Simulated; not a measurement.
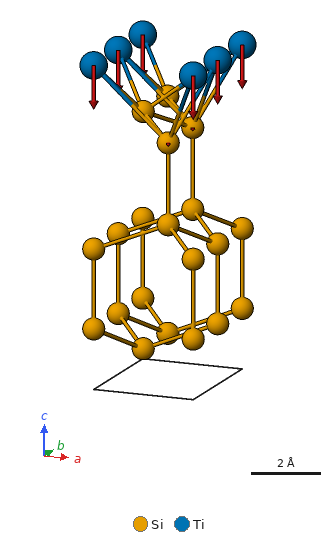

This is a constrained relaxation of a slab of composition TiSi$_{6}$ (cut from the Fd-3m phase). The starting structure is drawn; red arrows show the displacements, 2 times their true length.

The picture is a ball-and-stick view of the 1 × 2 repeat of the cell, outlined in the plane, without the vacuum, seen slightly off an axis.

Case: Ti put at a hollow Si-Si site. The slab is the (1 1 1) face of Si with Ti on it. 3 atoms are held fixed.

Theory: DFT PBEsol, scalar-relativistic, plane waves, PAW. Set-up: plane-wave cutoff 420 eV; k-point mesh 9 × 9 × 1; occupations gaussian; smearing width 0.05 eV; collinear spin; dipole correction; atoms relaxed in a fixed cell; force threshold 0.03 eV/Å; at most 70 steps.

**Which element moves most?**

Titanium: up to 0.66 Å, against 0.06 Å for silicon.

**What happened in the run?**

After 5 geometry steps the energy has fallen by 0.736 eV per cell of the calculation. Largest force component left free by the constraints: 1.4 eV/Å at the start, 0.02 eV/Å at the end. The atom that moves furthest is the Ti atom (0.66 Å along the normal (−c)). By element the largest moves are Ti 0.66 Å, Si 0.06 Å. The cell doesn't change. Among the contacts that change: Si–Ti 3.148 → 2.755 Å, Si–Ti 2.712 → 2.399 Å, Si–Si 2.412 → 2.353 Å, Si–Si 2.318 → 2.332 Å. Bond angles that change, for instance: Si–Ti–Si 99.7° → 121.2°, Si–Ti–Si 90.2° → 106.4°, Ti–Si–Ti 90.2° → 106.4°.

Limits of the set-up: the periodic images lie only 3.8 Å apart, so the values are limited by the cell's size.

Cost: the PBEsol relaxation behind this (7 atoms in its input) took 1.7 min of wall time on one thread of Intel Xeon 6975P-C (Granite Rapids), with a peak memory of 0.7 GiB. Command: `dft run input.yaml --threads 1 --pin off --max-ram 2560MiB --backend cpu --events-out ev --progress --plain --runs-dir out`. The host was shared with other jobs. The program was a development build.
